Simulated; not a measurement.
A series of calculations on W

## 1. Scan

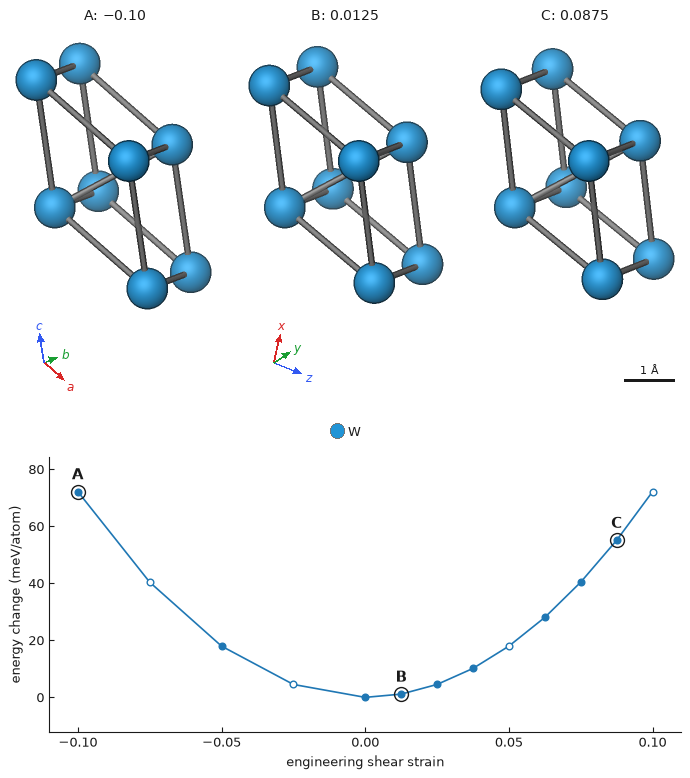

A scan of a crystal of W (Im-3m): the cell is strained in shear in the xz plane, with the atoms kept at their fractional coordinates. x, y and z are the Cartesian axes of the input. The lettered frames are marked on the plot. Hollow markers are points alike by symmetry, not computed again. The picture is a ball-and-stick view of the cell of the calculation, seen slightly off an axis.

The calculation used an electronic-structure code, DFT PBE, scalar-relativistic, plane waves, PAW. Set-up: plane-wave cutoff 420 eV; k-point mesh 20 × 20 × 20; occupations gaussian; smearing width 0.15 eV; no spin polarisation. Energies (free energies at the smearing named) are counted from the cell as listed in its source, which wasn't relaxed.

Read off the main features of the energy profile.

Answer. Of the computed points the lowest is at the strain 0.00, 0.0 meV/atom. At the ends of the scan the energy is 72.1 meV/atom (−0.10) and 72.1 meV/atom (0.10). The unrelaxed reference is under a pressure of −3.1 GPa. The distortion takes the space group from Im-3m to Fmmm. At the strain −0.10 the cell of the drawing goes a 2.767 → 2.860 Å, b 2.767 → 2.675 Å, c 2.767 → 2.860 Å, β 109.5° → 112.1°.

The computed points:

```csv
engineering shear strain,energy change (meV/atom)
−0.1000,72.1
−0.0750,40.4
−0.0500,18.0
−0.0250,4.5
0.0000,0.0
0.0125,1.1
0.0250,4.5
0.0375,10.1
0.0500,18.0
0.0625,28.0
0.0750,40.4
0.0875,55.1
0.1000,72.1
```

Points that are alike by symmetry were computed once.

## 2. Scan

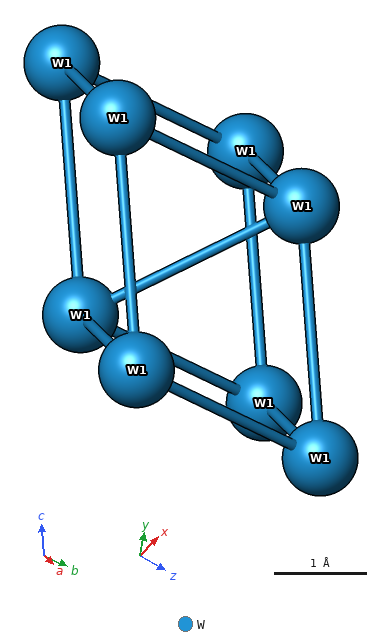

A crystal of W (Im-3m): the cell is strained equally along x and y and separately along z, with the atoms kept at their fractional coordinates. x, y and z are the Cartesian axes of the input. The picture shows the reference cell. The picture is a ball-and-stick view of the cell of the calculation, seen slightly off an axis.

Computed with DFT PBE, scalar-relativistic, plane waves, PAW. Set-up: plane-wave cutoff 420 eV; k-point mesh 20 × 20 × 20; occupations gaussian; smearing width 0.15 eV; no spin polarisation. Energies (free energies at the smearing named) are counted from the cell as listed in its source, which wasn't relaxed.

Input
```yaml
crystal:
  lattice:
    - [-1.5973, 1.5973, 1.5973]
    - [1.5973, -1.5973, 1.5973]
    - [1.5973, 1.5973, -1.5973]
  atoms:
    - { symbol: W, position: [0.0, 0.0, 0.0] }
basis:
  ecutwfc: 420
kpoints:
  mp_grid: { grid: [20, 20, 20] }
hamiltonian:
  xc: pbe
scf:
  occupations: { method: gaussian, width: 0.15 }
output:
  forces: true
  stress: true
  eigenvalues: true
  write_density: true
  write_potential: true
  elf: true
  volumetric_format: npy
```

Run as
```bash
dft run input.yaml --threads 1 --pin off --max-ram 2560MiB --backend cpu --events-out ev --progress --plain --runs-dir out
```

Give the energy at each point on a grid with rows −0.050, −0.025, 0.000, 0.025, 0.050 and columns −0.050, −0.025, 0.000, 0.025, 0.050 (strain along x and y; strain along z).

Rows: strain along x and y; columns: strain along z; values in meV/atom.

|  | −0.050 | −0.025 | 0.000 | 0.025 | 0.050 |
| --- | --- | --- | --- | --- | --- |
| −0.050 | 348 | 237 | 169 | 136 | 132 |
| −0.025 | 144 | 68 | 32 | 30 | 56 |
| 0.000 | 57 | 9 | 0 | 23 | 73 |
| 0.025 | 64 | 43 | 57 | 101 | 170 |
| 0.050 | 147 | 151 | 186 | 248 | 333 |

In pairs of (strain along x and y; strain along z): the lowest computed point lies at (0.000, 0.000) (0 meV/atom), the highest at (−0.050, −0.050) (348 meV/atom). The valley is tilted: raising the in-plane strain is made harder by raising the strain along z. Over the ranges scanned the energy rises more along the first axis, the in-plane strain. The pressure runs from −34.0 GPa at (0.050, 0.050) to 58.5 GPa at (−0.050, −0.050).

As a map, interpolated between the computed points (dots):

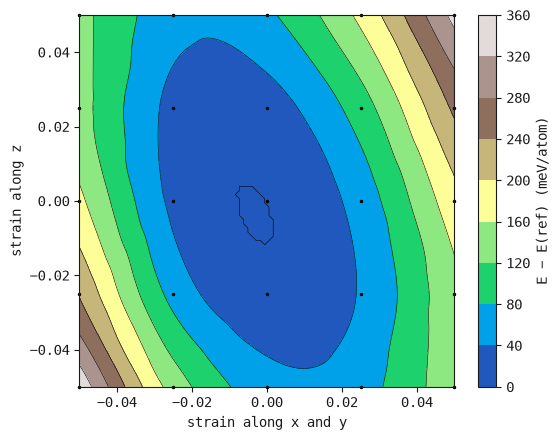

## 3. Energy map

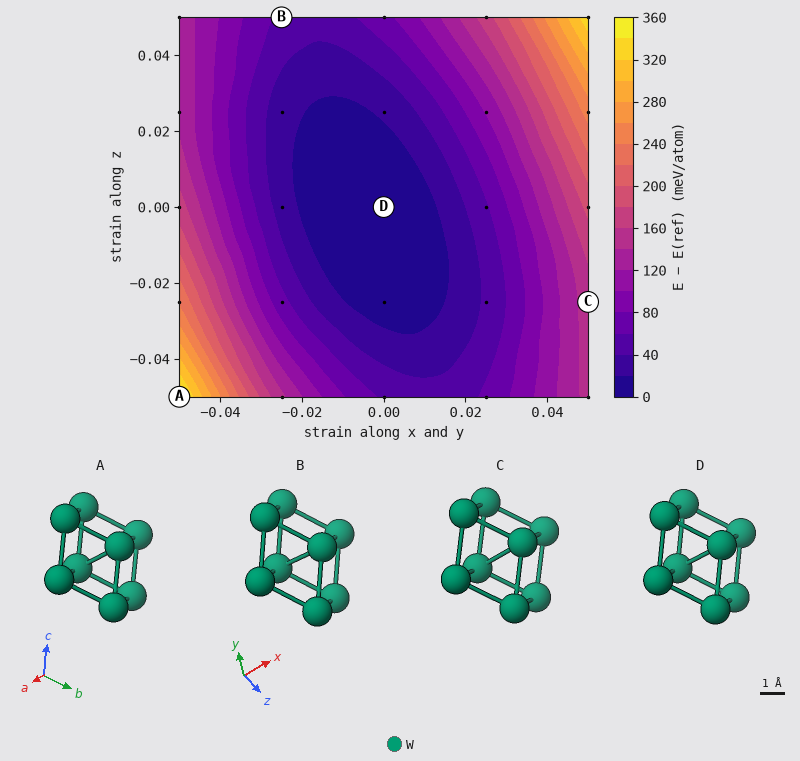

Energy scan for a crystal of W (Im-3m), in which the cell is strained equally along x and y and separately along z, with the atoms kept at their fractional coordinates. x, y and z are the Cartesian axes of the input. The map is interpolated between the computed points (dots). The lettered frames are marked on it. The picture is a ball-and-stick view of the cell of the calculation, seen slightly off an axis.

The calculation used DFT PBE, scalar-relativistic, plane waves, PAW. Settings: plane-wave cutoff 420 eV; k-point mesh 20 × 20 × 20; occupations gaussian; smearing width 0.15 eV; no spin polarisation. Energies (free energies at the smearing named) are counted from the cell as listed in its source, which wasn't relaxed.

### Where is the lowest point of the map, and what else does it tell?

In pairs of (strain along x and y; strain along z): the lowest computed point lies at (0.000, 0.000) (0 meV/atom), the highest at (−0.050, −0.050) (348 meV/atom). The valley is tilted: raising the in-plane strain is made harder by raising the strain along z. Over the ranges scanned the energy rises more along the first axis, the in-plane strain. The pressure runs from −34.0 GPa at (0.050, 0.050) to 58.5 GPa at (−0.050, −0.050). The frames lie at A (−0.050, −0.050): 348 meV/atom, B (−0.025, 0.050): 56 meV/atom, C (0.050, −0.025): 151 meV/atom, D (0.000, 0.000): 0 meV/atom.

Time and hardware: 29 of the runs behind this (PBE single point) needed 2.4 to 15 s of wall time each (median 6.1 s), on one thread of Arm Neoverse V1 or Arm Neoverse V2. The hosts were shared, so the times are rough. The program was a development build.
